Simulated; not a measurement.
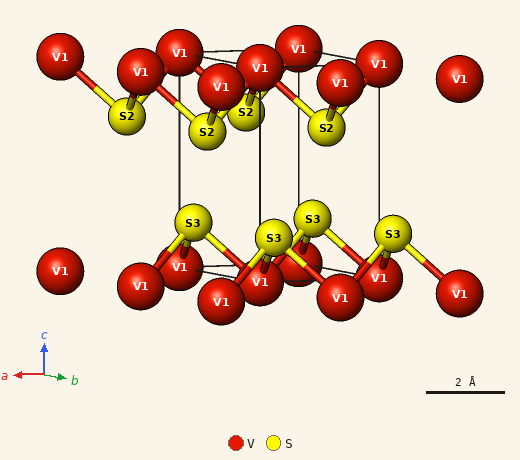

**Figure 1.** The structure (ball-and-stick view of the cell of the calculation, repeated 2 × 2 × 1, seen at an oblique angle; atoms are numbered from 1 in the order of the input).

**Single-point calculation of VS2**

The run: single-point calculation of VS2 (3 atoms in the cell). Method and program: DFT, PBE, dispersion d3bj, plane waves, PAW, spin-polarised.

The structure derives from a Materials Project entry. Figures and captions count atoms from 1; the log counts them from 0 in places.

### What the program printed
```
Engine: dft, x86_64-unknown-linux-gnu
Pseudopotentials: kind: paw
Pseudopotential: V, paw, valence charge 13, recommended cutoff 420 eV (normal), V.paw
Pseudopotential: S, paw, valence charge 6, recommended cutoff 420 eV (normal), S.paw
Functional definition: PBE
  parameter kappa = 0.804
  parameter beta = 0.06672455060314922
  exchange = pbe_x(kappa = kappa, mu = beta*pi^2/3)
  correlation = pbe_c(beta = beta)
Crystal: 3 atoms, lattice volume = 47.942 Å³
Basis set: ecut = 420 eV, 931 PW (Γ), exchange–correlation on 48×48×80 points (8 copies of the dense FFT grid, shifted against one another)
Bands: 18, of which v1, the nominal top of the filled ones, is band 13 counted from 1 (12 counted from 0)
Symmetry: 12 space group operations
Space group: P-3m1 (ITA 164), of the structure as read, at distance tolerance 3.6e-5 Å
Magnetic group: BNS 164.85 (UNI 1315), of the structure as read, at distance tolerance 3.6e-5 Å
k-points: 100 of 864
Non-local potential: V, projectors of the file, l = 0: 3, l = 1: 2, l = 2: 3, l = 3: 1
Non-local potential: S, projectors of the file, l = 0: 2, l = 1: 2, l = 2: 2
PAW form: soft (Blöchl's): semilocal exchange-correlation on the pseudo side does not see the compensation charge
PAW one-centre angular grid: V, 590 points (default); XC on 64 Gauss nodes
PAW one-centre angular grid: S, 110 points (default); XC on 64 Gauss nodes
Initial density: superposition of atomic densities (chi_scale 0.1, normalization cell, long waves kept (reshape's long-wave potential 0.04 eV rms))
Starting moments: Σ|m| = 2.64 μB on 3 of 3 sites
Initial wavefunctions: pseudopotential atomic-orbital guess
Functional: x = pbe(κ = 0.804, μ = 0.2195149727645171), c = pbe(β = 0.06672455060314922)
SCF iter   1: F=—  HF=-4720.071912 eV  |F-HF|=—  |Δ(HF+E_count)|=         —  Δρ=4.03e-2 (↑4.03e-2 ↓3.80e-2)  dr2=3.09e0  dr2_m=4.16e-1  M=0.412 μB ∫|m|=0.417 μB  β_m=0.30  ethr=3.10e-3  ⟨swp⟩=5.1  Hψ=17901  notcnv=0
Mixer restart at iter 1: flushing history
preconditioner: auto → Kerker (q_TF=auto, 2.448 Å⁻¹)  [metal: Δε(μ)=0.009 eV  Ē_g=8.859 eV  σ=0.100 eV  W_gap=0.05  n_scr=10 (ndim 8)  ℏωp=22.1 eV  f_vac=0.000  D(μ)=1.78/eV (n_scr^D=22)]
spin=Collinear: Kerker preconditioning applied to the charge; magnetization (m = ρ↑ − ρ↓) channel mixes plain (no charge-response kernel on spin).
SCF iter   2: F=—  HF=-4720.204786 eV  |F-HF|=—  |Δ(HF+E_count)|=   1.33e-1  Δρ=2.84e-2 (↑2.84e-2 ↓2.84e-2)  dr2=2.21e0  dr2_m=2.14e-1  M=0.380 μB ∫|m|=0.385 μB  β_m=0.65  ethr=3.10e-3  ⟨swp⟩=2.0  Hψ=6044  notcnv=0  defer=113
SCF iter   3: F=—  HF=-4720.366086 eV  |F-HF|=—  |Δ(HF+E_count)|=   1.61e-1  Δρ=7.86e-3 (↑7.86e-3 ↓6.26e-3)  dr2=2.38e-1  dr2_m=4.03e-3  M=0.219 μB ∫|m|=0.272 μB  β_m=0.66  ethr=3.10e-3  ⟨swp⟩=2.8  Hψ=6102  notcnv=0  defer=191
SCF iter   4: F=—  HF=-4720.300444 eV  |F-HF|=—  |Δ(HF+E_count)|=   6.56e-2  Δρ=5.80e-3 (↑5.80e-3 ↓3.67e-3)  dr2=3.84e-2  dr2_m=2.52e-3  M=0.174 μB ∫|m|=0.234 μB  β_m=0.83  ethr=9.51e-4  ⟨swp⟩=2.2  Hψ=6163  notcnv=0  defer=195
SCF iter   5: F=—  HF=-4720.362291 eV  |F-HF|=—  |Δ(HF+E_count)|=   6.18e-2  Δρ=3.33e-3 (↑3.33e-3 ↓1.61e-3)  dr2=1.48e-2  dr2_m=5.59e-4  M=0.154 μB ∫|m|=0.195 μB  β_m=0.92  ethr=1.54e-4  ⟨swp⟩=2.8  Hψ=6726  notcnv=0  defer=195
SCF iter   6: F=—  HF=-4720.363645 eV  |F-HF|=—  |Δ(HF+E_count)|=   1.35e-3  Δρ=1.49e-3 (↑9.22e-4 ↓1.49e-3)  dr2=3.65e-3  dr2_m=4.89e-5  M=0.139 μB ∫|m|=0.172 μB  β_m=0.96  ethr=5.94e-5  ⟨swp⟩=2.5  Hψ=6936  notcnv=0  defer=195
SCF iter   7: F=—  HF=-4720.365149 eV  |F-HF|=—  |Δ(HF+E_count)|=   1.50e-3  Δρ=9.01e-4 (↑4.38e-4 ↓9.01e-4)  dr2=2.84e-4  dr2_m=1.89e-4  M=0.119 μB ∫|m|=0.150 μB  β_m=0.98  ethr=1.46e-5  ⟨swp⟩=2.1  Hψ=5645  notcnv=0  defer=193
SCF iter   8: F=—  HF=-4720.365258 eV  |F-HF|=—  |Δ(HF+E_count)|=   1.09e-4  Δρ=7.45e-4 (↑7.45e-4 ↓1.84e-4)  dr2=3.03e-4  dr2_m=8.54e-5  M=0.095 μB ∫|m|=0.119 μB  β_m=0.99  ethr=1.14e-6  ⟨swp⟩=2.1  Hψ=6009  notcnv=0  defer=193
SCF iter   9: F=—  HF=-4720.365289 eV  |F-HF|=—  |Δ(HF+E_count)|=   3.06e-5  Δρ=6.36e-4 (↑6.36e-4 ↓3.05e-4)  dr2=8.99e-5  dr2_m=9.51e-5  M=0.084 μB ∫|m|=0.105 μB  β_m=0.29  ethr=1.14e-6  ⟨swp⟩=1.6  Hψ=3993  notcnv=0  defer=193
SCF iter  10: F=—  HF=-4720.365286 eV  |F-HF|=—  |Δ(HF+E_count)|=   3.00e-6  Δρ=2.47e-4 (↑2.13e-4 ↓2.47e-4)  dr2=2.34e-6  dr2_m=2.26e-5  M=0.071 μB ∫|m|=0.087 μB  β_m=0.85  ethr=3.60e-7  ⟨swp⟩=2.2  Hψ=5970  notcnv=0  defer=193
SCF iter  11: F=—  HF=-4720.365324 eV  |F-HF|=—  |Δ(HF+E_count)|=   3.85e-5  Δρ=1.06e-4 (↑1.02e-4 ↓1.06e-4)  dr2=4.65e-6  dr2_m=3.92e-6  M=0.021 μB ∫|m|=0.026 μB  β_m=0.93  ethr=9.38e-9  ⟨swp⟩=3.1  Hψ=7885  notcnv=0  defer=193
SCF iter  12: F=—  HF=-4720.365332 eV  |F-HF|=—  |Δ(HF+E_count)|=   7.56e-6  Δρ=6.25e-5 (↑6.25e-5 ↓5.44e-5)  dr2=9.36e-6  dr2_m=2.40e-8  M=-0.003 μB ∫|m|=0.004 μB  β_m=0.96  ethr=9.38e-9  ⟨swp⟩=3.1  Hψ=7387  notcnv=0  defer=193
SCF iter  13: F=—  HF=-4720.365334 eV  |F-HF|=—  |Δ(HF+E_count)|=   2.21e-6  Δρ=2.60e-5 (↑1.36e-5 ↓2.60e-5)  dr2=1.39e-7  dr2_m=1.60e-7  M=-0.005 μB ∫|m|=0.006 μB  β_m=0.96  ethr=9.38e-9  ⟨swp⟩=2.1  Hψ=6169  notcnv=0  defer=193
SCF iter  14: F=—  HF=-4720.365334 eV  |F-HF|=—  |Δ(HF+E_count)|=   1.71e-7  Δρ=2.25e-6 (↑1.84e-6 ↓2.25e-6)  dr2=5.23e-9  dr2_m=7.54e-10  M=0.000 μB ∫|m|=0.000 μB  β_m=0.98  ethr=5.55e-10  ⟨swp⟩=3.2  Hψ=7154  notcnv=0  defer=193
SCF iter  15: F=—  HF=-4720.365334 eV  |F-HF|=—  |Δ(HF+E_count)|=   2.14e-9  Δρ=2.22e-6 (↑2.22e-6 ↓1.12e-6)  dr2=1.20e-9  dr2_m=1.13e-9  M=0.000 μB ∫|m|=0.001 μB  β_m=0.99  ethr=2.09e-11  ⟨swp⟩=2.1  Hψ=5976  notcnv=0  defer=193
SCF iter  16: F=—  HF=-4720.365334 eV  |F-HF|=—  |Δ(HF+E_count)|=   1.74e-9  Δρ=2.57e-7 (↑2.57e-7 ↓1.88e-7)  dr2=9.25e-11  dr2_m=9.98e-13  M=-0.000 μB ∫|m|=0.000 μB  β_m=0.99  ethr=4.80e-12  ⟨swp⟩=3.2  Hψ=7197  notcnv=0  defer=193
SCF iter  17: F=-4720.365334 eV  HF=-4720.365334 eV  |F-HF|=2.09e-11  |Δ(HF+E_count)|=  3.64e-12  Δρ=1.15e-7 (↑6.60e-8 ↓1.15e-7)  dr2=2.36e-11  dr2_m=3.80e-13  M=-0.000 μB ∫|m|=0.000 μB  ethr=1.00e-12  ⟨swp⟩=7.2  Hψ=13145  notcnv=0
SCF 1 converged in 17 iterations: F = -4720.365334 eV  dr2 = 2.36e-11
  greatest PAW one-centre occupation: 1.000 electrons in one spin orbital (limit 2), on the V atom at site 0 (counted from 0), in its partial waves of l = 0
Starting moments: Σ|m| = 5 μB on 3 of 3 sites
SCF iter   1: F=—  HF=-4719.928896 eV  |F-HF|=—  |Δ(HF+E_count)|=         —  Δρ=9.93e-2 (↑7.06e-2 ↓9.93e-2)  dr2=7.71e0  dr2_m=2.80e0  M=1.495 μB ∫|m|=1.595 μB  β_m=0.30  ethr=3.10e-3  ⟨swp⟩=5.1  Hψ=17633  notcnv=0
preconditioner: auto → Kerker (q_TF=auto, 2.448 Å⁻¹)  [metal: Δε(μ)=0.007 eV  Ē_g=8.504 eV  σ=0.100 eV  W_gap=0.04  n_scr=10 (ndim 8)  ℏωp=22.1 eV  f_vac=0.000  D(μ)=2.17/eV (n_scr^D=22)]
spin=Collinear: Kerker preconditioning applied to the charge; magnetization (m = ρ↑ − ρ↓) channel mixes plain (no charge-response kernel on spin).
SCF iter   2: F=—  HF=-4720.061278 eV  |F-HF|=—  |Δ(HF+E_count)|=   1.32e-1  Δρ=8.40e-2 (↑8.40e-2 ↓6.49e-2)  dr2=1.95e0  dr2_m=2.25e0  M=1.081 μB ∫|m|=1.253 μB  β_m=0.30  ethr=3.10e-3  ⟨swp⟩=2.4  Hψ=6516  notcnv=0  defer=128
SCF iter   3: F=—  HF=-4720.177750 eV  |F-HF|=—  |Δ(HF+E_count)|=   1.16e-1  Δρ=5.35e-2 (↑5.19e-2 ↓5.35e-2)  dr2=1.44e0  dr2_m=1.14e0  M=1.023 μB ∫|m|=1.249 μB  β_m=0.30  ethr=3.10e-3  ⟨swp⟩=2.7  Hψ=6009  notcnv=0  defer=128
SCF iter   4: F=—  HF=-4720.083569 eV  |F-HF|=—  |Δ(HF+E_count)|=   9.42e-2  Δρ=4.31e-2 (↑3.41e-2 ↓4.31e-2)  dr2=1.33e-1  dr2_m=6.40e-1  M=0.922 μB ∫|m|=1.187 μB  β_m=0.30  ethr=3.10e-3  ⟨swp⟩=2.6  Hψ=6446  notcnv=0  defer=127
SCF iter   5: F=—  HF=-4720.192280 eV  |F-HF|=—  |Δ(HF+E_count)|=   1.09e-1  Δρ=3.65e-2 (↑3.65e-2 ↓2.73e-2)  dr2=1.17e-1  dr2_m=4.36e-1  M=0.833 μB ∫|m|=1.089 μB  β_m=0.30  ethr=5.31e-4  ⟨swp⟩=2.4  Hψ=6348  notcnv=0  defer=120
SCF iter   6: F=—  HF=-4720.249426 eV  |F-HF|=—  |Δ(HF+E_count)|=   5.71e-2  Δρ=2.56e-2 (↑2.56e-2 ↓2.24e-2)  dr2=6.97e-3  dr2_m=2.52e-1  M=0.783 μB ∫|m|=1.043 μB  β_m=0.30  ethr=4.68e-4  ⟨swp⟩=2.0  Hψ=4791  notcnv=0  defer=116
SCF iter   7: F=—  HF=-4720.286836 eV  |F-HF|=—  |Δ(HF+E_count)|=   3.74e-2  Δρ=1.89e-2 (↑1.85e-2 ↓1.89e-2)  dr2=2.35e-3  dr2_m=1.53e-1  M=0.738 μB ∫|m|=0.997 μB  β_m=0.30  ethr=2.79e-5  ⟨swp⟩=2.2  Hψ=5904  notcnv=0  defer=116
SCF iter   8: F=—  HF=-4720.310822 eV  |F-HF|=—  |Δ(HF+E_count)|=   2.40e-2  Δρ=1.56e-2 (↑1.44e-2 ↓1.56e-2)  dr2=1.00e-3  dr2_m=9.85e-2  M=0.696 μB ∫|m|=0.948 μB  β_m=0.30  ethr=9.38e-6  ⟨swp⟩=2.0  Hψ=5648  notcnv=0  defer=116
SCF iter   9: F=—  HF=-4720.325039 eV  |F-HF|=—  |Δ(HF+E_count)|=   1.42e-2  Δρ=1.25e-2 (↑1.25e-2 ↓1.23e-2)  dr2=1.03e-4  dr2_m=6.75e-2  M=0.655 μB ∫|m|=0.900 μB  β_m=0.30  ethr=4.01e-6  ⟨swp⟩=1.6  Hψ=4722  notcnv=0  defer=116
Mixer restart at iter 9: flushing history
spin-set hold released at iteration 9 (site moments contracting): the magnetisation degrees of freedom join the quasi-Newton model from the next iteration; the mixer history was flushed
SCF iter  10: F=—  HF=-4720.334653 eV  |F-HF|=—  |Δ(HF+E_count)|=   9.61e-3  Δρ=1.04e-2 (↑1.04e-2 ↓1.02e-2)  dr2=8.25e-5  dr2_m=4.65e-2  M=0.621 μB ∫|m|=0.857 μB  β_m=0.44  ethr=4.11e-7  ⟨swp⟩=2.0  Hψ=5997  notcnv=0  defer=116
SCF iter  11: F=—  HF=-4720.354790 eV  |F-HF|=—  |Δ(HF+E_count)|=   2.01e-2  Δρ=4.07e-3 (↑3.98e-3 ↓4.07e-3)  dr2=7.89e-5  dr2_m=7.12e-3  M=0.502 μB ∫|m|=0.688 μB  β_m=0.82  ethr=3.30e-7  ⟨swp⟩=3.0  Hψ=7311  notcnv=0  defer=116
SCF iter  12: F=—  HF=-4720.361384 eV  |F-HF|=—  |Δ(HF+E_count)|=   6.59e-3  Δρ=2.12e-3 (↑2.12e-3 ↓1.12e-3)  dr2=8.06e-4  dr2_m=1.13e-3  M=0.389 μB ∫|m|=0.515 μB  β_m=0.91  ethr=3.16e-7  ⟨swp⟩=3.0  Hψ=7381  notcnv=0  defer=116
SCF iter  13: F=—  HF=-4720.363290 eV  |F-HF|=—  |Δ(HF+E_count)|=   1.91e-3  Δρ=2.32e-3 (↑5.61e-4 ↓2.32e-3)  dr2=4.87e-3  dr2_m=4.82e-4  M=0.339 μB ∫|m|=0.442 μB  β_m=0.59  ethr=3.16e-7  ⟨swp⟩=2.5  Hψ=6982  notcnv=0  defer=123  recentre
SCF iter  14: F=—  HF=-4720.364038 eV  |F-HF|=—  |Δ(HF+E_count)|=   7.48e-4  Δρ=7.70e-4 (↑7.70e-4 ↓6.52e-4)  dr2=2.50e-5  dr2_m=2.19e-4  M=0.270 μB ∫|m|=0.344 μB  β_m=0.85  ethr=3.16e-7  ⟨swp⟩=2.5  Hψ=6635  notcnv=0  defer=127
SCF iter  15: F=—  HF=-4720.364788 eV  |F-HF|=—  |Δ(HF+E_count)|=   7.51e-4  Δρ=4.36e-4 (↑4.36e-4 ↓3.96e-4)  dr2=7.58e-6  dr2_m=7.49e-5  M=0.197 μB ∫|m|=0.247 μB  β_m=0.92  ethr=1.00e-7  ⟨swp⟩=3.0  Hψ=7325  notcnv=0  defer=137
SCF iter  16: F=—  HF=-4720.365200 eV  |F-HF|=—  |Δ(HF+E_count)|=   4.11e-4  Δρ=2.26e-4 (↑1.62e-4 ↓2.26e-4)  dr2=3.12e-6  dr2_m=1.61e-5  M=0.112 μB ∫|m|=0.138 μB  β_m=0.96  ethr=3.03e-8  ⟨swp⟩=3.1  Hψ=7830  notcnv=0  defer=138
SCF iter  17: F=—  HF=-4720.365311 eV  |F-HF|=—  |Δ(HF+E_count)|=   1.11e-4  Δρ=8.10e-5 (↑8.10e-5 ↓6.23e-5)  dr2=7.57e-7  dr2_m=2.18e-6  M=0.051 μB ∫|m|=0.062 μB  β_m=0.98  ethr=1.25e-8  ⟨swp⟩=3.1  Hψ=7796  notcnv=0  defer=137
SCF iter  18: F=—  HF=-4720.365321 eV  |F-HF|=—  |Δ(HF+E_count)|=   9.83e-6  Δρ=5.20e-5 (↑4.99e-5 ↓5.20e-5)  dr2=1.48e-7  dr2_m=1.10e-6  M=0.039 μB ∫|m|=0.048 μB  β_m=0.99  ethr=3.03e-9  ⟨swp⟩=3.1  Hψ=6953  notcnv=0  defer=138
SCF iter  19: F=—  HF=-4720.365329 eV  |F-HF|=—  |Δ(HF+E_count)|=   8.50e-6  Δρ=3.29e-5 (↑2.84e-5 ↓3.29e-5)  dr2=3.66e-8  dr2_m=4.06e-7  M=0.024 μB ∫|m|=0.030 μB  β_m=1.00  ethr=4.00e-10  ⟨swp⟩=4.0  Hψ=10661  notcnv=0
iter 20 did not close the SCF: its close was put off for a magnetic moment that had not settled (scf_convergence_deferred on its scf_iter line)
SCF iter  20: F=-4720.365334 eV  HF=-4720.365334 eV  |F-HF|=4.21e-9  |Δ(HF+E_count)|=   5.11e-6  Δρ=6.45e-6 (↑4.22e-6 ↓6.45e-6)  dr2=1.36e-8  dr2_m=8.40e-9  M=0.003 μB ∫|m|=0.003 μB  β_m=1.00  ethr=1.47e-10  ⟨swp⟩=4.2  Hψ=11197  notcnv=0
iter 21 did not close the SCF: its close was put off for a magnetic moment that had not settled (scf_convergence_deferred on its scf_iter line)
SCF iter  21: F=-4720.365334 eV  HF=-4720.365334 eV  |F-HF|=2.26e-9  |Δ(HF+E_count)|=   4.76e-8  Δρ=4.93e-6 (↑4.61e-6 ↓4.93e-6)  dr2=2.15e-9  dr2_m=9.49e-9  M=-0.004 μB ∫|m|=0.004 μB  β_m=0.97  ethr=5.42e-11  ⟨swp⟩=1.0  Hψ=13737  notcnv=0
iter 22 did not close the SCF: its close was put off for a magnetic moment that had not settled (scf_convergence_deferred on its scf_iter line)
SCF iter  22: F=-4720.365334 eV  HF=-4720.365334 eV  |F-HF|=4.20e-10  |Δ(HF+E_count)|=   1.02e-7  Δρ=2.10e-6 (↑9.07e-7 ↓2.10e-6)  dr2=9.98e-10  dr2_m=9.13e-10  M=-0.001 μB ∫|m|=0.001 μB  β_m=0.99  ethr=8.60e-12  ⟨swp⟩=1.0  Hψ=13568  notcnv=0
SCF iter  23: F=-4720.365334 eV  HF=-4720.365334 eV  |F-HF|=2.55e-10  |Δ(HF+E_count)|=   1.08e-8  Δρ=4.61e-7 (↑4.61e-7 ↓1.64e-7)  dr2=3.04e-10  dr2_m=2.13e-11  M=-0.000 μB ∫|m|=0.000 μB  ethr=3.99e-12  ⟨swp⟩=1.0  Hψ=12064  notcnv=0
SCF 2 converged in 23 iterations: F = -4720.365334 eV  dr2 = 3.04e-10
WARN: the starting moments were not kept: the SCF closed with an absolute magnetisation of 3.2e-5 μB, where they sum to 2.64 μB in size (3 sites). That is at most 0.1 of that sum. Measured as dr2_m measures the in/out step, that magnetisation stands 5.8e-10 eV from none, at or under the dr2_threshold of 1.0e-7 eV: it is no larger than a step whose dr2_m would equal this threshold. The system may hold no moment; this SCF shows only that its start led to no more than that. To try another start: raise the starting moments (crystal.atoms[].spin, magnetization.per_species, magnetization.initial_magnetization, or on a non-collinear deck that types none of these the spinor_matrix: blocks that start its atoms; where the total moment is fixed, keep their sum and leave initial_magnetization as it is; typed ones take the place of any that the run laid by itself, positive ones on a crystal's lanthanoids without a Hubbard term where scf.initial_density.shell_occupations: [] is typed) or, if the notice of its spin-set hold's release reads "site moments contracting" or "site moments show no strong build", lengthen the hold (scf.mixing.spin_hold: { on: { confirm: 4 } }). Each may lead to a state that holds a moment. A second SCF, from the converged charge density, with the starting moments and any scf.initial_density.shell_occupations laid on it anew, would have followed, and was not run: the deck does not ask for one (magnetization.retry_lost_moments is false, the default). To let it run, set magnetization.retry_lost_moments: true and run the deck again, where that key's refused combinations let it; where memory then withholds it, that run's warning says so.
SCF converged after 17 iterations
Magnetization: -0.0000 μB (12.5000 up, 12.5000 down)
Absolute magnetization: 0.0000 μB (∫|ρ↑−ρ↓|, with the PAW one-centre terms)
Spin contamination: 0.0000 ħ² per cell (⟨S²⟩ above its minimum at these occupations)
Per-site moments (μB) at R_I (Å): [(-2.3213867102366664e-5, 0.9619198127212174), (8.212683613200506e-7, 0.9619198127212175), (8.212683613484825e-7, 0.9619198127212174)]
Free energy (F): -4720.365334 eV
Harris-Foulkes:  -4720.365334 eV  (|F-HF|=2.09e-11)
Internal energy: -4720.353403 eV  (E = F + TS)
E sigma→0 (E₀):  -4720.359369 eV
Entropy (-TS):   -0.011931 eV (-3.977 meV/atom)
Fermi energy:    10.318484 eV
--- Per-component energies (eV) ---
  E_band       = -197.252340
  E_kinetic    = 552.138828
  E_local      = -1827.815468  (includes V_loc(G=0)·N_el)
  E_nonlocal   = 10.110790
  E_hartree    = 808.336537
  E_xc         = -325.922878
  E_vxc        = -342.016268  (∫ρ·V_xc dr)
  E_paw        = -2312.521152  (= ΣΔE_a)
  E_vpaw       = -206.343801  (= ΣTr[D̂ρ^β])
  E_aug_tail   = 0.000269  (compensation charges beyond the density's cutoff)
  E_ewald      = -1623.368150
  E_disp       = -1.312178  (pairwise vdW)
  E_smearing   = -0.011931  (= −TS)
  E_closure    = -0.000000  (closes the sum)
  Σ components = -4720.365334   (vs F -4720.365334, Δ=0.00e0)
--- Forces (eV/Å), atoms counted from 1 ---
  atom   1  V      0.00000000    -0.00000000     0.00000000
  atom   2  S     -0.00000000    -0.00000000     0.00118007
  atom   3  S      0.00000000     0.00000000    -0.00118007
  max |Σ_I F_I| component: 1.18e-30 eV/Å
--- Stress (GPa, compression-positive) ---
        0.040218       0.000000       0.000000
       -0.000000       0.040218      -0.000000
        0.000000      -0.000000       0.001311
  P = ⅓ Tr σ = 0.0272 GPa (0.272 kbar)
--- Band table (eV; the first three rows and the last of 200) ---
  k-point 0 ↑: bands = ["-54.4108", "-28.2347", "-28.2347", "-28.1824", "-4.6836", "-2.7562", "3.6607", "7.4610", "7.4610", "9.9436", "10.0910", "10.1922", "10.1922", "10.8740", "10.8740", "13.5349", "13.5349", "17.1020"]
  k-point 1 ↑: bands = ["-54.4108", "-28.2347", "-28.2347", "-28.1824", "-4.5959", "-2.9284", "3.9885", "7.4713", "7.4713", "8.9393", "10.1878", "10.1878", "10.7227", "10.8115", "10.8115", "13.6317", "13.6317", "17.1669"]
  k-point 2 ↑: bands = ["-54.4108", "-28.2348", "-28.2348", "-28.1825", "-4.3536", "-3.3264", "4.8360", "7.4924", "7.4924", "7.6566", "10.1796", "10.1796", "10.6942", "10.6942", "11.0711", "13.8206", "13.8206", "17.3846"]
  k-point 99 ↓: bands = ["-54.3903", "-28.3516", "-28.3516", "-28.1452", "-1.9406", "-1.9406", "5.0053", "5.0053", "5.6465", "6.2814", "7.4410", "7.4410", "11.0578", "11.0578", "11.2908", "13.7190", "13.7190", "17.7900"]
```

The run was set up as follows.

### The input
```yaml
crystal:
  lattice:
    - [3.1394324745, 0.0, 0.0]
    - [-1.5697162373, 2.7188282764, 0.0]
    - [0.0, 0.0, 5.6167357096]
  atoms:
    - { symbol: V, position: [0.0, 0.0, 0.0], spin: 0.64 }
    - { symbol: S, position: [0.6666666667, 0.3333333333, 0.7387890669], spin: 1.0 }
    - { symbol: S, position: [0.3333333333, 0.6666666667, 0.2612109331], spin: 1.0 }
basis:
  ecutwfc: 420
kpoints:
  mp_grid: { grid: [12, 12, 6] }
hamiltonian:
  xc: pbe
  dispersion: d3bj
scf:
  occupations: { method: gaussian, width: 0.1 }
output:
  forces: true
  eigenvalues: true
  stress: true
magnetization:
  spin_polarized: true
```

Launched with:
```bash
dft run input.yaml --threads 2 --pin off --max-ram 5120MiB --backend cpu --events-out ev --progress --plain --runs-dir out
```

### Summary

```tsv
quantity	value
outcome	converged
space group (tolerance 0.01 Å)	P-3m1 (164)
electrons treated	25
free energy	−4720.3653 eV
Fermi energy	10.318 eV
gap on the k-point mesh	none (metallic)
net moment of the cell	0.00 μB
integrated absolute moment	0.00 μB
pressure	0.03 GPa
largest force (length of the vector)	0.001 eV/Å
hardware	2 threads of INTEL XEON PLATINUM @ 2.10GHz (Emerald Rapids), 24 GiB of memory available, shared host
wall time	13 s (CPU time 25 s)
peak memory	0.5 GiB
```

### Notes

The program warns: some starting moments were not kept.
